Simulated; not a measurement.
## Run report: YS, geometry relaxation (part 2 of 2)

The same run, continued: YS (Immm, 4 atoms in the cell); DFT PBEsol, scalar-relativistic, plane waves, PAW, no spin polarisation; cutoff 420 eV, 14×14×10 k-mesh, Gaussian smearing of 0.1 eV. The structure derives from an entry of the Crystallography Open Database. It belongs to a series of runs on one base structure; here: uniaxial strain along a, b, c and atoms relaxed: -3.0 %.

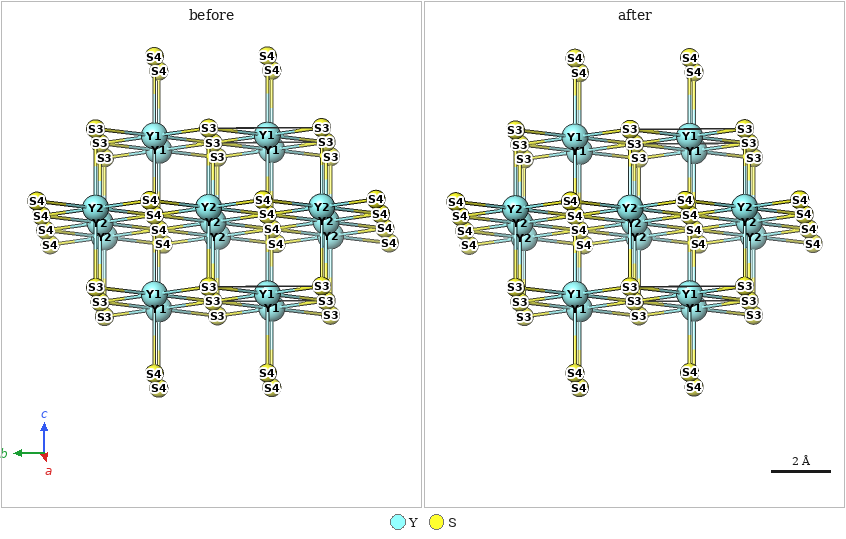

Before (left) and after (right) the relaxation, at one scale (ball-and-stick view of the cell of the calculation, repeated 2 × 2 × 1, with bonded neighbours outside it, seen at an oblique angle). Over 3 geometry steps the energy falls by 2.6 meV per atom. All forces vanish by symmetry, so only the cell relaxes. The pressure goes from 1.69 to 0.85 GPa. No atom moves by more than 0.005 Å relative to the cell. The drawn cell changes as follows: a stays at 3.745 Å, b 3.890 → 3.944 Å (+1.4 %), c 5.501 → 5.462 Å (−0.7 %); the volume changes by +0.7 %. Distances before and after: Y1–S3 2.700 → 2.720 Å, Y1–S4 2.751 → 2.731 Å. The space group stays Immm (No. 71). A last SCF at the same geometry on a re-selected plane-wave basis shifts the energy by next to nothing (0.0 meV per atom). (Atoms are counted from 1 in the order of the input.)

```
basis re-selected at this cell: Δ(F+E_penalty+E_count) = -2.111e-5 eV, ΔP = -0.000 GPa vs the last step (what re-selecting the basis moved, of the pressure what is left beyond the Pulay correction that the steps carried, after the strain that the cell walked since its last selection, with what the two solves' SCF thresholds leave and, on support functions, any second-order correction that the steps lacked; it is no measure of the basis error at this ecutwfc). This SCF's stress stands 4.00e-3 GPa from its target on what of the cell is left free (relax.cell.stress_tol is 1.50e-2 GPa) and its largest allowed force component is 5.87e-30 eV/Å (relax.f_tol is 8.00e-3 eV/Å): within both
SCF converged after 5 iterations
Free energy (F): -9368.503098 eV
Harris-Foulkes:  -9368.503098 eV  (|F-HF|=3.64e-12)
Internal energy: -9368.494544 eV  (E = F + TS)
E sigma→0 (E₀):  -9368.498821 eV
Entropy (-TS):   -0.008554 eV (-2.139 meV/atom)
Fermi energy:    12.628613 eV
--- Per-component energies (eV) ---
  E_band       = -143.968721
  E_kinetic    = 835.065159
  E_local      = -1203.095221  (includes V_loc(G=0)·N_el)
  E_nonlocal   = 159.330049
  E_hartree    = 382.004832
  E_xc         = -542.218936
  E_vxc        = -579.914483  (∫ρ·V_xc dr)
  E_paw        = -6715.525723  (= ΣΔE_a)
  E_vpaw       = -119.363898  (= ΣTr[D̂ρ^β])
  E_aug_tail   = 0.000007  (compensation charges beyond the density's cutoff)
  E_ewald      = -2284.476156
  E_core_change = 0.421444  (= ΣΔE_core)
  E_smearing   = -0.008554  (= −TS)
  E_closure    = 0.000000  (closes the sum)
  Σ components = -9368.503098   (vs F -9368.503098, Δ=0.00e0)
--- Forces (eV/Å), atoms counted from 1 ---
  atom   1  Y      0.00000000    -0.00000000     0.00000000
  atom   2  Y      0.00000000    -0.00000000     0.00000000
  atom   3  S      0.00000000    -0.00000000     0.00000000
  atom   4  S      0.00000000    -0.00000000     0.00000000
  max |Σ_I F_I| component: 3.33e-29 eV/Å
--- Stress (GPa, compression-positive) ---
        1.277812       1.277275      -0.000000
        1.277275       1.277812       0.000000
       -0.000000       0.000000       0.003998
  P = ⅓ Tr σ = 0.8532 GPa (8.532 kbar)
--- Band table (eV; the first three rows and the last of 384) ---
  k-point 0: bands = ["-30.5187", "-30.4750", "-10.8405", "-10.6547", "-10.5902", "-10.5061", "-10.4870", "-10.4635", "-2.5204", "-1.8800", "7.0893", "8.3907", "8.7472", "9.1496", "9.2430", "9.4021", "10.1938", "12.1598", "12.3392", "12.7197", "13.2775"]
  k-point 1: bands = ["-30.5176", "-30.4760", "-10.8355", "-10.6511", "-10.5871", "-10.5097", "-10.4999", "-10.4666", "-2.4802", "-1.8675", "7.0125", "8.3905", "8.7455", "8.9394", "9.0898", "9.3510", "10.2314", "12.2604", "12.3108", "12.8597", "13.3484"]
  k-point 2: bands = ["-30.5145", "-30.4791", "-10.8201", "-10.6406", "-10.5781", "-10.5358", "-10.5204", "-10.4756", "-2.3687", "-1.8389", "6.8294", "8.2862", "8.3934", "8.7438", "8.9451", "9.2248", "10.3430", "12.0442", "12.7243", "13.2472", "13.4242"]
  k-point 383: bands = ["-30.4729", "-30.4729", "-10.7648", "-10.7648", "-10.7133", "-10.7133", "-10.6588", "-10.6588", "-1.5700", "-1.5700", "7.1520", "7.1520", "7.3236", "7.3236", "7.5111", "7.5111", "13.4110", "13.4110", "13.5085", "13.5085", "15.3823"]
--- Relaxed structure (4 steps of the walk, 4 accepted, 1 SCFs on fresh bases) ---
  F+E_penalty+E_count = -9368.50309783 eV   max|allowed force component| = 5.867e-30 eV/Å   (the final SCF, on the basis selected at the relaxed cell)
  cell:  # Å, volume = 80.6907 Å³
    - [2.6482739257, 2.6482739257, 0.0]
    - [-2.78918054560349, 2.78918054560349, 0.0]
    - [0.0, 0.0, 5.4620309143018115]
  atoms:
    - { symbol: Y, position: [0.5, 0.5, 0.0] }
    - { symbol: Y, position: [-6.680271934180388e-36, -6.423079564607042e-36, 0.5] }
    - { symbol: S, position: [6.680271934180388e-36, 6.423079564607042e-36, 0.0] }
    - { symbol: S, position: [0.5, 0.5, 0.5] }
```

Trajectory as extended XYZ (Å, eV, eV/Å), 5 frames, from step=1 to step=5:
```
4
Lattice="2.6483 2.6483 0.0000 -2.7507 2.7507 0.0000 0.0000 0.0000 5.5013" Properties=species:S:1:pos:R:3:forces:R:3 step=1 energy=-9368.49252 pressure_GPa=1.69
Y    -0.0512    2.6995    0.0000    0.0000   0.0000   0.0000
Y     0.0000    0.0000    2.7507    0.0000   0.0000   0.0000
S     0.0000    0.0000    0.0000    0.0000   0.0000   0.0000
S    -0.0512    2.6995    2.7507    0.0000   0.0000   0.0000
4
Lattice="2.6483 2.6483 0.0000 -2.8082 2.8082 0.0000 0.0000 0.0000 5.4464" Properties=species:S:1:pos:R:3:forces:R:3 step=2 energy=-9368.50078 pressure_GPa=0.43
Y    -0.0800    2.7282    0.0000    0.0000   0.0000   0.0000
Y     0.0000    0.0000    2.7232    0.0000   0.0000   0.0000
S     0.0000    0.0000    0.0000    0.0000   0.0000   0.0000
S    -0.0800    2.7282    2.7232    0.0000   0.0000   0.0000
4
Lattice="2.6483 2.6483 0.0000 -2.7901 2.7901 0.0000 0.0000 0.0000 5.4624" Properties=species:S:1:pos:R:3:forces:R:3 step=3 energy=-9368.50307 pressure_GPa=0.81
Y    -0.0709    2.7192    0.0000    0.0000   0.0000   0.0000
Y     0.0000    0.0000    2.7312    0.0000   0.0000   0.0000
S     0.0000    0.0000    0.0000    0.0000   0.0000   0.0000
S    -0.0709    2.7192    2.7312    0.0000   0.0000   0.0000
4
Lattice="2.6483 2.6483 0.0000 -2.7892 2.7892 0.0000 0.0000 0.0000 5.4620" Properties=species:S:1:pos:R:3:forces:R:3 step=4 energy=-9368.50308 pressure_GPa=0.85
Y    -0.0705    2.7187    0.0000    0.0000   0.0000   0.0000
Y     0.0000    0.0000    2.7310    0.0000   0.0000   0.0000
S     0.0000    0.0000    0.0000    0.0000   0.0000   0.0000
S    -0.0705    2.7187    2.7310    0.0000   0.0000   0.0000
4
Lattice="2.6483 2.6483 0.0000 -2.7892 2.7892 0.0000 0.0000 0.0000 5.4620" Properties=species:S:1:pos:R:3:forces:R:3 step=5 energy=-9368.50310 pressure_GPa=0.85
Y    -0.0705    2.7187    0.0000    0.0000   0.0000   0.0000
Y     0.0000    0.0000    2.7310    0.0000   0.0000   0.0000
S     0.0000    0.0000    0.0000    0.0000   0.0000   0.0000
S    -0.0705    2.7187    2.7310    0.0000   0.0000   0.0000
```

This output came from the following input.

Input:
```yaml
crystal:
  lattice:
    - [2.6482739257, 2.6482739257, 0.0]
    - [-2.7506556497, 2.7506556497, 0.0]
    - [0.0, 0.0, 5.5013112993]
  atoms:
    - { symbol: "Y", position: [0.5, 0.5, 0.0] }
    - { symbol: "Y", position: [0.0, 0.0, 0.5] }
    - { symbol: S, position: [0.0, 0.0, 0.0] }
    - { symbol: S, position: [0.5, 0.5, 0.5] }
basis:
  ecutwfc: 420
kpoints:
  mp_grid: { grid: [14, 14, 10] }
hamiltonian:
  xc: pbesol
scf:
  occupations: { method: gaussian, width: 0.1 }
output:
  forces: true
  stress: true
  eigenvalues: true
relax:
  adjacent_minimum: "off"
  f_tol: 0.008
  max_steps: 40
  cell: { stress_tol: 0.015, fix: [a, angles] }
```

Launch command:
```bash
dft run input.yaml --threads 1 --pin off --max-ram 2560MiB --backend cpu --events-out ev --progress --plain --runs-dir out
```

Key numbers:

| quantity | value |
| --- | --- |
| outcome | converged |
| space group (tolerance 0.01 Å) | Immm (71) |
| electrons treated | 34 |
| free energy | −9368.5031 eV |
| Fermi energy | 12.629 eV |
| gap on the k-point mesh | none (metallic) |
| pressure | 0.85 GPa |
| final volume | 80.69 Å³ |
| largest force (length of the vector) at the end | under 0.001 eV/Å |
| final cell | a = 3.745 Å, b = 3.944 Å, c = 5.462 Å, α = 90.00°, β = 90.00°, γ = 90.00° |
| hardware | 1 thread of Intel Xeon (Sapphire Rapids), 16 GiB of memory available, shared host |
| wall time | 1.7 min |
| peak memory | 0.82 GiB |
